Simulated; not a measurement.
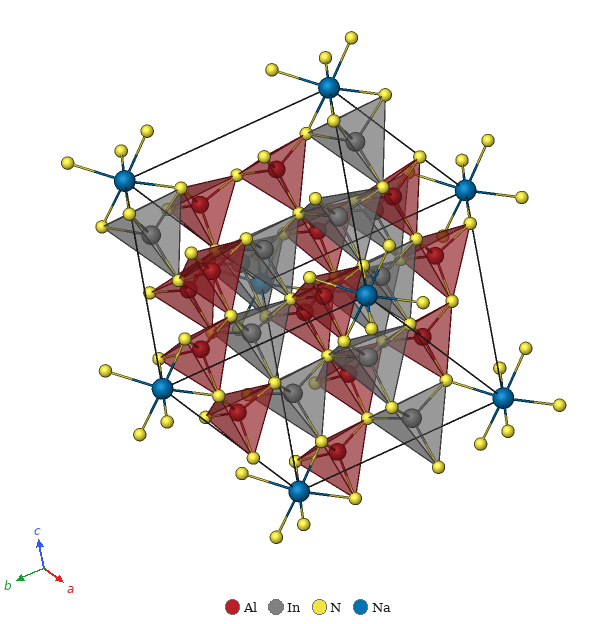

Structure drawing (polyhedral), viewed from a general direction. Lines trace the edges of the simulation cell. A few atoms beyond the faces are included.

The solid is NaAl10In10N20. All rotations and mirrors are lost; the group is P1. Counting shared atoms by their share gives 1 Na, 10 Al, 10 In, 20 N, or 41 atoms. The polyhedra are AlN4 tetrahedra and InN4 tetrahedra; they share corners. Around each Al lie four N in a distorted tetrahedral arrangement. Each In atom has four N in a distorted tetrahedral arrangement around it. Some metal-metal contacts may not be counted. The bonds build a three-dimensional framework.

The model was built from a structure listed in the Materials Project, repeated into a supercell with a point defect put in. The atoms were relaxed in a fixed cell with the program, DFT PBE, scalar-relativistic, plane waves, PAW.

Timing: a run of the PBE relaxation behind this (41 atoms in its input) took 4.2 min (wall time) on 4 threads of Arm Neoverse V1, with a peak memory of 2.2 GiB. The host was shared, and the program was a development build.
